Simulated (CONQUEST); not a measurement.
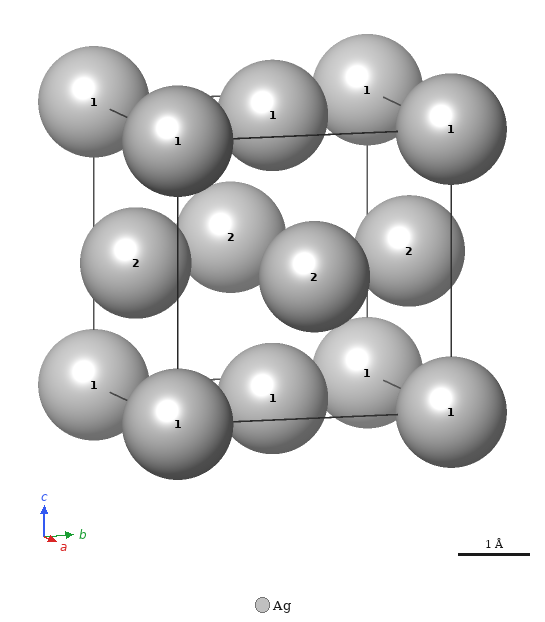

The structure as given in the input (spheres-only view of the cell 2 times as large as that of the calculation, set on its symmetry axes, seen slightly off an axis; atoms are numbered from 1 in the order of the input).

# Single-point calculation at one volume of an equation of state of Ag

Ag (Fm-3m, 2 atoms in the cell), computed with Kohn-Sham DFT of a periodic cell, PBE, PseudoDojo NC PBE, no spin polarisation (CONQUEST 1.3).

The structure derives from an entry of the Crystallography Open Database. It belongs to a series of runs on one base structure; here: volume scaled by 0.96.

**What the program printed**
```
Simulation cell dimensions:     5.3854 a0 x     5.3854 a0 x     7.6161 a0

      Atomic coordinates (a0)
         Atom         X         Y         Z  Species
            1    0.0000    0.0000    0.0000        1
            2    2.6927    2.6927    3.8081        1

         Monkhorst-Pack mesh:   9 x   9 x   7 gamma-centred
        This calculation includes non-local pseudopotentials,
         with a maximum core radius of      7.33347369

    Job title: Ag
    Job to be run: static calculation

    Ground state search:
      Support functions represented with PAO basis
      1:1 PAO to SF mapping
      Non-spin-polarised electrons
      Solving for the K matrix using diagonalisation
      Using Fermi-Dirac smearing

    Integration grid size:     32 x   32 x   40

    Integration grid spacing:  0.168 a0 x 0.168 a0 x 0.190 a0

    Number of species:  1
    --------------------------------------------------------
    |   #  mass (au)  Charge (e)  SF Rad (a0)  NSF  Label  |
    --------------------------------------------------------
    |   1    107.870      19.000        7.616   10  Ag     |
    --------------------------------------------------------
          SCF tolerance:                 0.00000100
          SCF iterations:               100

    The functional used will be GGA PBE96

           radial cut-off to be used is taken to be max PAO cut-off radius for this species:    7.333474

           greatest ang. mom. for making density from PAOs:  2
    Minimum blocs/proc is      640. Maximum blocs/proc is      640
    set_atom_dens: In set_atomic_density, electrons :      38.000000000000
 matrix_size & matrix_size_padH =           20          20

    Screened ion int: energy:    -256.646969335142 Ha

    new_SC_potl: Starting.  Tolerance:  0.10000E-05

    PulayMixSC: Starting Pulay mixing, A_up =  0.500 A_dn =  0.500
    PulayMixSC: Spin non-polarised calculation.
          Harris-Foulkes Energy            :      -309.939971107536451 Ha
          GroundState Energy (E-(1/2)TS)   :      -309.940023750193916 Ha
          Free Energy (E-TS)               :      -309.940076392851324 Ha
          DFT Total Energy                 :      -309.939888444898884 Ha
          Total number of electrons        :        38.000000000000092
    PulayMixSC: Pulay iteration     1 residual:              0.32224E-03
          Harris-Foulkes Energy            :      -309.939909612584700 Ha
          GroundState Energy (E-(1/2)TS)   :      -309.939962244369895 Ha
          Free Energy (E-TS)               :      -309.940014876155089 Ha
          DFT Total Energy                 :      -309.939889405401743 Ha
          Total number of electrons        :        38.000008940383999
    PulayMixSC: Pulay iteration     2 residual:              0.16027E-03
          Harris-Foulkes Energy            :      -309.939889564098451 Ha
          GroundState Energy (E-(1/2)TS)   :      -309.939942183564824 Ha
          Free Energy (E-TS)               :      -309.939994803031254 Ha
          DFT Total Energy                 :      -309.939889543309448 Ha
          Total number of electrons        :        38.000019693013463
    PulayMixSC: Pulay iteration     3 residual:              0.20655E-05
          Harris-Foulkes Energy            :      -309.939889566001455 Ha
          GroundState Energy (E-(1/2)TS)   :      -309.939942183918845 Ha
          Free Energy (E-TS)               :      -309.939994801836292 Ha
          DFT Total Energy                 :      -309.939889566002591 Ha
          Total number of electrons        :        38.000018898439990
    PulayMixSC: Pulay iteration     4 residual:              0.31795E-07
    PulayMixSC: Reached SCF tolerance of  0.31795E-07 after      4 iterations
      | Number of electrons      =        38.000019
      |* band energy as 2Tr[K.H] =       -45.875009579895355 Ha
      |  screened ion-ion energy =      -256.646969335142103 Ha
      |  Ha correction           =         0.053729782039901 Ha
      |  XC correction           =        -7.471640442027405 Ha
      | GS Energy as E-(1/2)TS   =      -309.939942183918845 Ha
      | Free Energy as E-TS      =      -309.939994801836292 Ha
      |* Harris-Foulkes energy   =      -309.939889566001455 Ha
      |* DFT total energy        =      -309.939889566002591 Ha
      |  estimated accuracy      =         0.000000000001137 Ha

    force: Forces on atoms (Ha/a0)
    force:  Atom   X              Y              Z
    force:     1   0.0000000000   0.0000000000   0.0000000000
    force:     2  -0.0000000000  -0.0000000000  -0.0000000000

    force: Maximum force :        0.00000000(Ha/a0) on atom         1 in y direction
    force: Force Residual:        0.00000000 Ha/a0
    force: Total stress:        -26.40160682     0.00000000     0.00000000 GPa
                             0.00000000   -26.40160682     0.00000000
                             0.00000000     0.00000000   -27.50331216
    force: Average pressure:     26.76884193 GPa

    force: Finished force
    get_E_and_F: Change in energy during last step of electronic optimisation: -0.19030E-08

    BIBLIOGRAPHY: Please consider citing the following references in the conquest.bib file

    CONQUEST:         Bowler2002pt, Miyazaki2004, Nakata2020
    Basis:            Bowler2019
    DM:               Bowler:2006xr
    Pseudopotentials: Hamann2013, Bowler2019
    XC functional:    Perdew1996
```

The run was set up as follows.

**The input**
```
IO.Title Ag
IO.Coordinates coords.dat
IO.FractionalAtomicCoords T
IO.Iprint 2
IO.Iprint_init 1
General.NumberOfSpecies 1
General.PseudopotentialType hamann
AtomMove.TypeOfRun static
AtomMove.FullStress T
Grid.PointsAlongX 32
Grid.PointsAlongY 32
Grid.PointsAlongZ 40
DM.SolutionMethod diagon
Diag.MPMesh T
Diag.GammaCentred T
Diag.MPMeshX 9
Diag.MPMeshY 9
Diag.MPMeshZ 7
Diag.kT 0.00183747
minE.SCTolerance 1e-6
SC.MaxIters 100
IO.AtomChargeOutput T
%block ChemicalSpeciesLabel
1 107.870 Ag
%endblock
```

Command:
```bash
Conquest
```

**Summary**

| quantity | value |
| --- | --- |
| outcome | converged |
| space group (tolerance 0.01 Å) | Fm-3m (225) |
| electrons treated | 38 |
| free energy | −8433.8969 eV |
| Fermi energy | −2.237 eV |
| gap on the k-point mesh | none (metallic) |
| pressure | 26.77 GPa |
| largest force (length of the vector) | under 0.001 eV/Å |
| hardware | 1 thread of AMD EPYC (Zen 4), 16 GiB of memory available, shared host |
| wall time | 16 s |
| peak memory | 0.29 GiB |

**Notes**

Points of doubt noted for this run: small atomic basis. The cell is under a pressure of 27 GPa at this level, so it is not at its volume of zero pressure.
